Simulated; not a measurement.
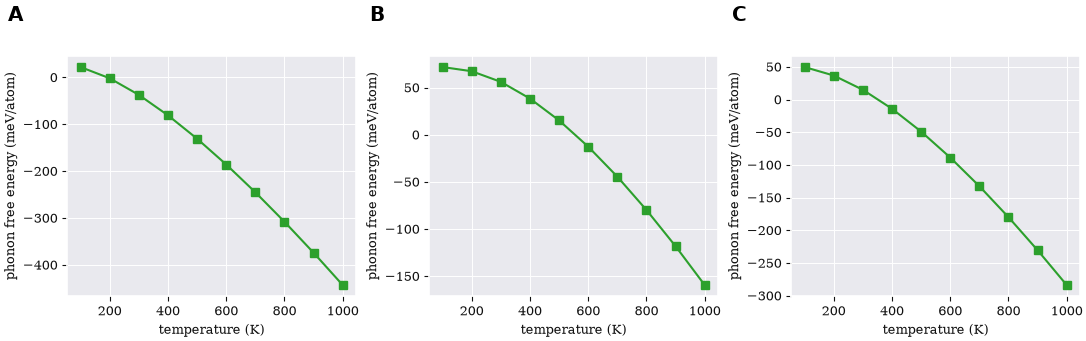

Each panel shows the phonon free energy against temperature for one of these solids: CeO₂, P-3m1 (No. 164), 19.1 Å³/atom; LaP, F-43m (No. 216), 35.1 Å³/atom; MgO, Fm-3m (No. 225), 9.4 Å³/atom.

Computed with an electronic-structure code: plane-wave density functional theory, PAW datasets, Gaussian smearing 0.05 eV: harmonic lattice thermodynamics at fixed volume from displacements in the supercell given; kB is Boltzmann's constant. Level: PBEsol, no spin polarisation.

Q: Which panel belongs to which solid?

A: A is LaP (phonon free energy from −443 meV/atom to 22 meV/atom); B is MgO (phonon free energy from −160 meV/atom to 72 meV/atom); C is CeO₂ (phonon free energy from −284 meV/atom to 50 meV/atom).

For CeO₂, limits of the calculation: no dispersion term, layers or molecules are underbound.

Cost: 3 timed runs behind this (PBEsol phonon) needed 40 s to 14 min of wall time each, on 4 threads of Arm Neoverse V1. The hosts were shared, and the program was a development build.
